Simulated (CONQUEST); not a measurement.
**Run report: CdTe, geometry relaxation (part 2 of 2)**

Continued. System: CdTe (4 atoms in the cell). Method: Kohn-Sham DFT of a periodic cell, LDA-VWN, PseudoDojo NC LDA, no spin polarisation (CONQUEST 1.3); 4×4×3 k-mesh, fermi-dirac of 0.027 eV. The structure derives from an entry of the Crystallography Open Database. It belongs to a series of runs on one base structure; here: atoms moved at random by about 0.05 A.

Geometry of the input (Å; fractional positions):
```
4.5326  0.0000  0.0000
0.0000  4.5326  0.0000
0.0000  0.0000  6.4100
Te 0.0039  0.5072  0.2430
Te 0.5039  0.0072  0.7430
Cd 0.4867  0.5000  0.5047
Cd 0.9867  0.0000  0.0047
```

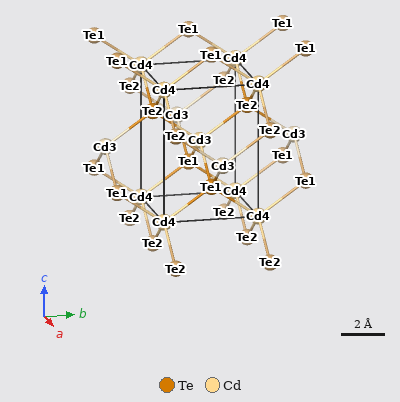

The geometry at step 4 of the log (ball-and-stick view of the cell of the calculation, seen slightly off an axis; neighbours outside the cell are drawn fainter; atoms are numbered from 1 in the order of the input).

The program's output, continued
```
      Atomic coordinates (A )
         Atom         X         Y         Z  Species
            1    8.5557    4.3193    2.9889        1
            2    4.2731    0.0367    9.0454        1
            3    4.2097    4.3077    6.0660        2
            4    8.4924    0.0251    0.0094        2

    GeomOpt - Iter:    4 MaxF:   0.00649284 Ha/A  E:    -559.87989089 Ha dE:    -0.00037561 Ha

    Force Residual:              0.00823735 Ha/A
    Maximum force:               0.00649284 Ha/A
    Force tolerance:             0.00188973 Ha/A
    Energy change:              -0.00037561 Ha
    cg_run: gamma =   0.50852543
      back_lm: Initial energy is      -559.879891 Ha
      PulayMixSC: Starting Pulay mixing, A_up =  0.500 A_dn =  0.500
      PulayMixSC: Spin non-polarised calculation.
          Harris-Foulkes Energy            :      -559.880088530127978 Ha
      PulayMixSC: Pulay iteration     1 residual:              0.15796E-04
          Harris-Foulkes Energy            :      -559.880086021844932 Ha
      PulayMixSC: Pulay iteration     2 residual:              0.63424E-05
          Harris-Foulkes Energy            :      -559.880085721428259 Ha
      PulayMixSC: Pulay iteration     3 residual:              0.10171E-05
          Harris-Foulkes Energy            :      -559.880085716035182 Ha
      PulayMixSC: Pulay iteration     4 residual:              0.17287E-06
      PulayMixSC: Reached SCF tolerance of  0.17287E-06 after      4 iterations
      | Number of electrons      =        72.000070
      |* Harris-Foulkes energy   =      -559.880085716035182 Ha
      |* DFT total energy        =      -559.880085715864539 Ha
      get_E_and_F: Change in energy during last step of electronic optimisation:  0.53931E-08

      force: Forces on atoms (Ha/A )
      force:  Atom   X              Y              Z
      force:     1  -0.0045057157  -0.0004474935   0.0031548373
      force:     2  -0.0045057157  -0.0004474935   0.0031548373
      force:     3   0.0047519016   0.0003520629  -0.0033394962
      force:     4   0.0047519016   0.0003520629  -0.0033394962

      force: Maximum force :        0.00475190(Ha/A ) on atom         4 in x direction
      force: Force Residual:        0.00567060 Ha/A
      force: Total stress:         -0.50930230     0.00234383    -0.38665860 GPa
                             0.00234383    -1.13582639     0.05893076
                            -0.38665860     0.05893076    -0.59148114
      force: Average pressure:      0.74553661 GPa

      back_lm: Exit after    1 iterations with energy      -559.880086 Ha

      Simulation cell dimensions:     4.5326 A  x     4.5326 A  x     6.4100 A

      Atomic coordinates (A )
         Atom         X         Y         Z  Species
            1    8.5463    4.3156    2.9976        1
            2    4.2636    0.0330    9.0542        1
            3    4.2192    4.3113    6.0568        2
            4    8.5019    0.0287    0.0002        2

    GeomOpt - Iter:    5 MaxF:   0.00475190 Ha/A  E:    -559.88008572 Ha dE:    -0.00019482 Ha

    Force Residual:              0.00567060 Ha/A
    Maximum force:               0.00475190 Ha/A
    Force tolerance:             0.00188973 Ha/A
    Energy change:              -0.00019482 Ha
    cg_run: gamma =   0.47389593
      back_lm: Initial energy is      -559.880086 Ha
      PulayMixSC: Starting Pulay mixing, A_up =  0.500 A_dn =  0.500
      PulayMixSC: Spin non-polarised calculation.
          Harris-Foulkes Energy            :      -559.880179378368325 Ha
      PulayMixSC: Pulay iteration     1 residual:              0.10964E-04
          Harris-Foulkes Energy            :      -559.880178171584362 Ha
      PulayMixSC: Pulay iteration     2 residual:              0.43983E-05
          Harris-Foulkes Energy            :      -559.880178027946499 Ha
      PulayMixSC: Pulay iteration     3 residual:              0.70649E-06
      PulayMixSC: Reached SCF tolerance of  0.70649E-06 after      3 iterations
      | Number of electrons      =        72.000064
      |* Harris-Foulkes energy   =      -559.880178027946499 Ha
      |* DFT total energy        =      -559.880178024238830 Ha
      get_E_and_F: Change in energy during last step of electronic optimisation:  0.14364E-06

      force: Forces on atoms (Ha/A )
      force:  Atom   X              Y              Z
      force:     1  -0.0031395465  -0.0000159064   0.0019381531
      force:     2  -0.0031395465  -0.0000159064   0.0019381531
      force:     3   0.0031884507  -0.0002406530  -0.0018686784
      force:     4   0.0031884507  -0.0002406530  -0.0018686784

      force: Maximum force :        0.00318845(Ha/A ) on atom         4 in x direction
      force: Force Residual:        0.00369659 Ha/A
      force: Total stress:         -0.61154528     0.00462330    -0.26685080 GPa
                             0.00462330    -1.02106194     0.01407400
                            -0.26685080     0.01407400    -0.58615863
      force: Average pressure:      0.73958862 GPa

      back_lm: Exit after    1 iterations with energy      -559.880178 Ha

      Simulation cell dimensions:     4.5326 A  x     4.5326 A  x     6.4100 A

      Atomic coordinates (A )
         Atom         X         Y         Z  Species
            1    8.5394    4.3136    3.0034        1
            2    4.2567    0.0310    9.0600        1
            3    4.2263    4.3132    6.0507        2
            4    8.5089    0.0306   12.1073        2

    GeomOpt - Iter:    6 MaxF:   0.00318845 Ha/A  E:    -559.88017803 Ha dE:    -0.00009231 Ha

    Force Residual:              0.00369659 Ha/A
    Maximum force:               0.00318845 Ha/A
    Force tolerance:             0.00188973 Ha/A
    Energy change:              -0.00009231 Ha
    cg_run: gamma =   0.42495580
      back_lm: Initial energy is      -559.880178 Ha
      PulayMixSC: Starting Pulay mixing, A_up =  0.500 A_dn =  0.500
      PulayMixSC: Spin non-polarised calculation.
          Harris-Foulkes Energy            :      -559.880218242921728 Ha
      PulayMixSC: Pulay iteration     1 residual:              0.69374E-05
          Harris-Foulkes Energy            :      -559.880217745514301 Ha
      PulayMixSC: Pulay iteration     2 residual:              0.27522E-05
          Harris-Foulkes Energy            :      -559.880217689749770 Ha
      PulayMixSC: Pulay iteration     3 residual:              0.46643E-06
      PulayMixSC: Reached SCF tolerance of  0.46643E-06 after      3 iterations
      | Number of electrons      =        72.000064
      |* Harris-Foulkes energy   =      -559.880217689749770 Ha
      |* DFT total energy        =      -559.880217688153721 Ha
      get_E_and_F: Change in energy during last step of electronic optimisation:  0.55765E-07

      force: Forces on atoms (Ha/A )
      force:  Atom   X              Y              Z
      force:     1  -0.0022208914   0.0001485691   0.0012352903
      force:     2  -0.0022208914   0.0001485691   0.0012352903
      force:     3   0.0023285005  -0.0004277136  -0.0011652446
      force:     4   0.0023285005  -0.0004277136  -0.0011652446

      force: Maximum force :        0.00232850(Ha/A ) on atom         4 in x direction
      force: Force Residual:        0.00259259 Ha/A
      force: Total stress:         -0.68127717     0.00666430    -0.17905770 GPa
                             0.00666430    -0.94837533    -0.00394176
                            -0.17905770    -0.00394176    -0.58143219
      force: Average pressure:      0.73702823 GPa

      back_lm: Exit after    1 iterations with energy      -559.880218 Ha

      Simulation cell dimensions:     4.5326 A  x     4.5326 A  x     6.4100 A

      Atomic coordinates (A )
         Atom         X         Y         Z  Species
            1    8.5348    4.3128    3.0069        1
            2    4.2522    0.0302    9.0635        1
            3    4.2309    4.3139    6.0471        2
            4    8.5136    0.0313   12.1037        2

    GeomOpt - Iter:    7 MaxF:   0.00232850 Ha/A  E:    -559.88021769 Ha dE:    -0.00003966 Ha

    Force Residual:              0.00259259 Ha/A
    Maximum force:               0.00232850 Ha/A
    Force tolerance:             0.00188973 Ha/A
    Energy change:              -0.00003966 Ha
    cg_run: gamma =   0.49188626
      back_lm: Initial energy is      -559.880218 Ha
      PulayMixSC: Starting Pulay mixing, A_up =  0.500 A_dn =  0.500
      PulayMixSC: Spin non-polarised calculation.
          Harris-Foulkes Energy            :      -559.880237626780058 Ha
      PulayMixSC: Pulay iteration     1 residual:              0.49954E-05
          Harris-Foulkes Energy            :      -559.880237369999918 Ha
      PulayMixSC: Pulay iteration     2 residual:              0.19827E-05
          Harris-Foulkes Energy            :      -559.880237341187922 Ha
      PulayMixSC: Pulay iteration     3 residual:              0.33531E-06
      PulayMixSC: Reached SCF tolerance of  0.33531E-06 after      3 iterations
      | Number of electrons      =        72.000063
      |* Harris-Foulkes energy   =      -559.880237341187922 Ha
      |* DFT total energy        =      -559.880237340363692 Ha
      get_E_and_F: Change in energy during last step of electronic optimisation:  0.28812E-07

      force: Forces on atoms (Ha/A )
      force:  Atom   X              Y              Z
      force:     1  -0.0015054195   0.0001980986   0.0007543694
      force:     2  -0.0015054195   0.0001980986   0.0007543694
      force:     3   0.0016054030  -0.0004405311  -0.0006335679
      force:     4   0.0016054030  -0.0004405311  -0.0006335679

      force: Maximum force :        0.00160540(Ha/A ) on atom         4 in x direction
      force: Force Residual:        0.00173888 Ha/A
      force: Total stress:         -0.72714197     0.00663741    -0.10850173 GPa
                             0.00663741    -0.88870453    -0.00841767
                            -0.10850173    -0.00841767    -0.57481329
      force: Average pressure:      0.73021993 GPa

      back_lm: Exit after    1 iterations with energy      -559.880237 Ha

      Simulation cell dimensions:     4.5326 A  x     4.5326 A  x     6.4100 A

      Atomic coordinates (A )
         Atom         X         Y         Z  Species
            1    8.5314    4.3125    3.0093        1
            2    4.2487    0.0298    9.0658        1
            3    4.2345    4.3140    6.0447        2
            4    8.5171    0.0314   12.1013        2

    GeomOpt - Iter:    8 MaxF:   0.00160540 Ha/A  E:    -559.88023734 Ha dE:    -0.00001965 Ha

    Force Residual:              0.00173888 Ha/A
    Maximum force:               0.00160540 Ha/A
    Force tolerance:             0.00188973 Ha/A
    Energy change:              -0.00001965 Ha

    GeomOpt converged in    8 iterations
    cg_run: maximum force below threshold:      0.00161 Ha/A

    BIBLIOGRAPHY: Please consider citing the following references in the conquest.bib file

    CONQUEST:         Bowler2002pt, Miyazaki2004, Nakata2020
    Basis:            Bowler2019
    DM:               Bowler:2006xr
    Pseudopotentials: Hamann2013, Bowler2019
    XC references from LibXC:
      P. A. M. Dirac.,  Math. Proc. Cambridge Philos. Soc. 26, 376 (1930)

    Warnings written to file Conquest_warnings; please check
```

File coords.dat
```
    4.5325544670     0.0000000000     0.0000000000
    0.0000000000     4.5325544670     0.0000000000
    0.0000000000     0.0000000000     6.4100000000
4
  0.0039235000   0.5071785000   0.2429805000 1 T T T
  0.5039235000   0.0071785000   0.7429805000 1 T T T
  0.4866540000   0.5000490000   0.5046560000 2 T T T
  0.9866540000   0.0000490000   0.0046560000 2 T T T
```

File coord_next.dat
```
      8.56528659135048009      0.00000000000000000      0.00000000000000000
      0.00000000000000000      8.56528659135048009      0.00000000000000000
      0.00000000000000000      0.00000000000000000     12.11314446418467838
       4
      0.99604163504790566      0.50348132432174242      0.24842870990109839     1  T  T  T
      0.49604163504790338      0.00348132432172056      0.74842870990132426     1  T  T  T
      0.49437419081439499      0.50366368769551406      0.49902059282159605     2  T  T  T
      0.99437419081447731      0.00366368769558070      0.99902059282186562     2  T  T  T
```

Trajectory as extended XYZ (Å, eV, eV/Å), 9 frames, from step=0 to step=8
```
4
Lattice="4.5326 0.0000 0.0000 0.0000 4.5326 0.0000 0.0000 0.0000 6.4100" Properties=species:S:1:pos:R:3:forces:R:3 step=0 energy=-15235.05323
Te    0.0178    2.2988    1.5575   -0.3309  -0.2221   0.3724
Te    2.2841    0.0325    4.7625   -0.3309  -0.2221   0.3724
Cd    2.2058    2.2665    3.2348    0.3133   0.2226  -0.3809
Cd    4.4721    0.0002    0.0298    0.3133   0.2226  -0.3809
4
Lattice="4.5326 0.0000 0.0000 0.0000 4.5326 0.0000 0.0000 0.0000 6.4100" Properties=species:S:1:pos:R:3:forces:R:3 step=1 energy=-15235.06482
Te    0.0144    2.2965    1.5613   -0.3128  -0.1858   0.3346
Te    2.2807    0.0303    4.7663   -0.3128  -0.1858   0.3346
Cd    2.2090    2.2688    3.2309    0.2938   0.1805  -0.3391
Cd    4.4753    0.0025    0.0259    0.2938   0.1805  -0.3391
4
Lattice="4.5326 0.0000 0.0000 0.0000 4.5326 0.0000 0.0000 0.0000 6.4100" Properties=species:S:1:pos:R:3:forces:R:3 step=2 energy=-15235.08206
Te    0.0084    2.2928    1.5679   -0.2748  -0.1298   0.2703
Te    2.2747    0.0265    4.7729   -0.2748  -0.1298   0.2703
Cd    2.2146    2.2725    3.2243    0.2697   0.1299  -0.2844
Cd    4.4809    0.0062    0.0193    0.2697   0.1299  -0.2844
4
Lattice="4.5326 0.0000 0.0000 0.0000 4.5326 0.0000 0.0000 0.0000 6.4100" Properties=species:S:1:pos:R:3:forces:R:3 step=3 energy=-15235.09774
Te    0.0014    2.2888    1.5753   -0.2233  -0.0747   0.1977
Te    2.2677    0.0225    4.7803   -0.2233  -0.0747   0.1977
Cd    2.2214    2.2764    3.2167    0.2288   0.0747  -0.2124
Cd    4.4877    0.0102    0.0117    0.2288   0.0747  -0.2124
4
Lattice="4.5326 0.0000 0.0000 0.0000 4.5326 0.0000 0.0000 0.0000 6.4100" Properties=species:S:1:pos:R:3:forces:R:3 step=4 energy=-15235.10796
Te    4.5275    2.2857    1.5816   -0.1689  -0.0353   0.1333
Te    2.2612    0.0194    4.7866   -0.1689  -0.0353   0.1333
Cd    2.2277    2.2795    3.2100    0.1767   0.0337  -0.1435
Cd    4.4940    0.0133    0.0050    0.1767   0.0337  -0.1435
4
Lattice="4.5326 0.0000 0.0000 0.0000 4.5326 0.0000 0.0000 0.0000 6.4100" Properties=species:S:1:pos:R:3:forces:R:3 step=5 energy=-15235.11326
Te    4.5225    2.2837    1.5863   -0.1226  -0.0122   0.0858
Te    2.2562    0.0175    4.7913   -0.1226  -0.0122   0.0858
Cd    2.2327    2.2815    3.2051    0.1293   0.0096  -0.0909
Cd    4.4990    0.0152    0.0001    0.1293   0.0096  -0.0909
4
Lattice="4.5326 0.0000 0.0000 0.0000 4.5326 0.0000 0.0000 0.0000 6.4100" Properties=species:S:1:pos:R:3:forces:R:3 step=6 energy=-15235.11578
Te    4.5189    2.2827    1.5893   -0.0854  -0.0004   0.0527
Te    2.2526    0.0164    4.7943   -0.0854  -0.0004   0.0527
Cd    2.2364    2.2825    3.2019    0.0868  -0.0065  -0.0508
Cd    4.5027    0.0162    6.4069    0.0868  -0.0065  -0.0508
4
Lattice="4.5326 0.0000 0.0000 0.0000 4.5326 0.0000 0.0000 0.0000 6.4100" Properties=species:S:1:pos:R:3:forces:R:3 step=7 energy=-15235.11686
Te    4.5164    2.2822    1.5912   -0.0604   0.0040   0.0336
Te    2.2502    0.0160    4.7962   -0.0604   0.0040   0.0336
Cd    2.2389    2.2828    3.2000    0.0634  -0.0116  -0.0317
Cd    4.5052    0.0165    6.4050    0.0634  -0.0116  -0.0317
4
Lattice="4.5326 0.0000 0.0000 0.0000 4.5326 0.0000 0.0000 0.0000 6.4100" Properties=species:S:1:pos:R:3:forces:R:3 step=8 energy=-15235.11739
Te    4.5146    2.2821    1.5924   -0.0410   0.0054   0.0205
Te    2.2483    0.0158    4.7974   -0.0410   0.0054   0.0205
Cd    2.2408    2.2829    3.1987    0.0437  -0.0120  -0.0172
Cd    4.5071    0.0166    6.4037    0.0437  -0.0120  -0.0172
```

Results in brief

```tsv
quantity	value
outcome	converged
space group (tolerance 0.01 Å)	Cm (8) → R3m (160)
electrons treated	72
free energy	−15235.1174 eV
Fermi energy	−4.502 eV
gap on the k-point mesh	0.80 eV
pressure	0.73 GPa
final volume	131.69 Å³
largest force (length of the vector) at the end	0.048 eV/Å
final cell	a = 4.533 Å, b = 4.533 Å, c = 6.410 Å, α = 90.00°, β = 90.00°, γ = 90.00°
hardware	1 thread of AMD EPYC (Zen 4), 16 GiB of memory available, shared host
```

Notes

Further notes kept with the run: read_and_write: Functional in input file differs to pseudopotential but proceeding: -1007 -1012. Points of doubt noted for this run: output prints bohr positions as angstrom.
